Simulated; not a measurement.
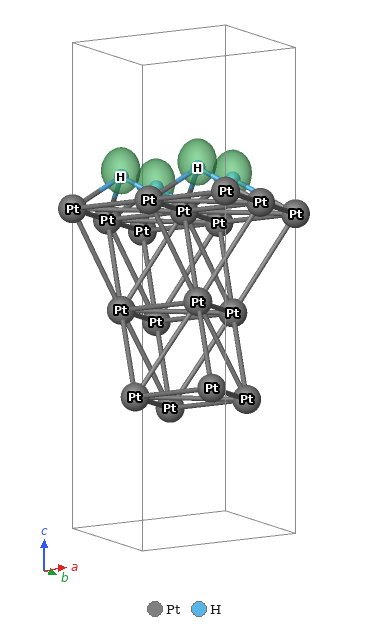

Figure 1: HPt3 (slab). Isosurface of the ELF at 0.8 (green), seen at an oblique angle. Only the valence region is drawn (cores and ρ < 0.01 e/Å³ removed). Sticks mark near contacts.

A point of a scan over the structure, not its minimum; computed without spin polarisation; PAW files of the earlier set (soft_1).

Computed with DFT PBE, scalar-relativistic, plane waves, PAW.

Core electrons are frozen (PAW), and the valence fields are smoothed inside the atomic spheres.

Input file:

```
crystal:
  lattice:
    - [2.8071640675, 0.0, 0.0]
    - [-1.4035820338, 2.4310753951, 0.0]
    - [0.0, 0.0, 20.1192652917]
  atoms:
    - { symbol: Pt, position: [0.6666666667, 0.3333333333, 0.198814417] }
    - { symbol: Pt, position: [0.3333333333, 0.6666666667, 0.3136149989] }
    - { symbol: Pt, position: [0.0, 0.0, 0.428408551] }
    - { symbol: H, position: [0.3333333333, 0.6666666667, 0.4450635011] }
basis:
  ecutwfc: 420
kpoints:
  mp_grid: { grid: [12, 12, 1] }
hamiltonian:
  xc: pbe
  pseudopotentials: { kind: paw, paw: { folder: soft_1 } }
scf:
  occupations: { method: gaussian, width: 0.1 }
output:
  forces: true
  eigenvalues: true
  write_density: true
  write_potential: true
  elf: true
  volumetric_format: npy
relax:
  adjacent_minimum: "off"
  f_tol: 0.025
  max_steps: 30
  constraints: [{ sites: [0, 1] }, { sites: [3], fix: xy }]
efield:
  axis: 3
  dipole_correction: true
  ramp_width: 0.04
```

Launched as:

```sh
dft run input.yaml --threads 1 --pin off --max-ram 3072MiB --backend cpu --events-out ev --progress --plain --runs-dir out
```

The fields are those of the run's last geometry, not of the input's.

> Describe the localisation domains.

The surface consists of one region around a hydrogen nucleus, counted in one cell of 4 atoms. Counts are for one cell; the picture repeats the cell along the surface.

Values along some short contacts:
Pt–H (1.86 Å): the ELF climbs to about 1 towards the hydrogen. Pt–Pt (2.81 Å): the ELF is about 0.30 at the midpoint; no shared electron pair shows on this line.

Run time: the PBE relaxation behind this (4 atoms in its input) needed 73 s of wall time on one thread of Arm Neoverse V1, with a peak memory of 0.36 GiB. The host was shared, and the program was a development build.
